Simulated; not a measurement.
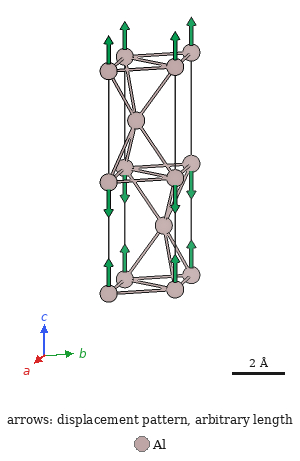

One vibrational mode of crystalline Al relaxed at 11 GPa at the zone centre. Displacements are drawn as green arrows; their common scale and sign are arbitrary. A ball-and-stick model of the cell of the calculation, seen slightly off an axis.

These are results of DFT LDA, scalar-relativistic, plane waves, PAW, not measurements.

Input file:
```yaml
crystal:
  lattice:
    - [2.7200318425, 0.0, 0.0]
    - [-1.3600159213, 2.3556166747, 0.0]
    - [0.0, 0.0, 8.9257406794]
  atoms:
    - { symbol: Al, position: [0.0, 0.0, 0.0] }
    - { symbol: Al, position: [0.3333333333, 0.6666666667, 0.25] }
    - { symbol: Al, position: [0.0, 0.0, 0.5] }
    - { symbol: Al, position: [0.6666666667, 0.3333333333, 0.75] }
basis:
  ecutwfc: 420
kpoints:
  mp_grid: { grid: [18, 18, 6] }
hamiltonian:
  xc: lda
scf:
  occupations: { method: fermi_dirac, width: 0.15 }
output:
  eigenvalues: true
phonons:
  method: dfpt
  eigenvectors: true
```

Command:
```bash
dft run input.yaml --threads 1 --pin off --max-ram 3072MiB --backend cpu --events-out ev --progress --plain --runs-dir out
```

The frequencies depend somewhat on the k-mesh and the smearing.

What mode is this, and where does it lie in the spectrum?

This is the B₂u mode at 278 cm⁻¹, optical level 5 of 6, counted from below, silent by symmetry (neither infrared- nor Raman-active). The Al (2c) atoms stay at rest; all motion is along c; atoms of one kind move against one another, with no net shift of their sublattice.

Run time: the LDA phonon run behind this took 2.7 min on one thread of Intel Xeon Platinum 8259CL (Skylake/Cascade Lake), with a peak memory of 1.4 GiB. The host was shared, and the program was a development build.
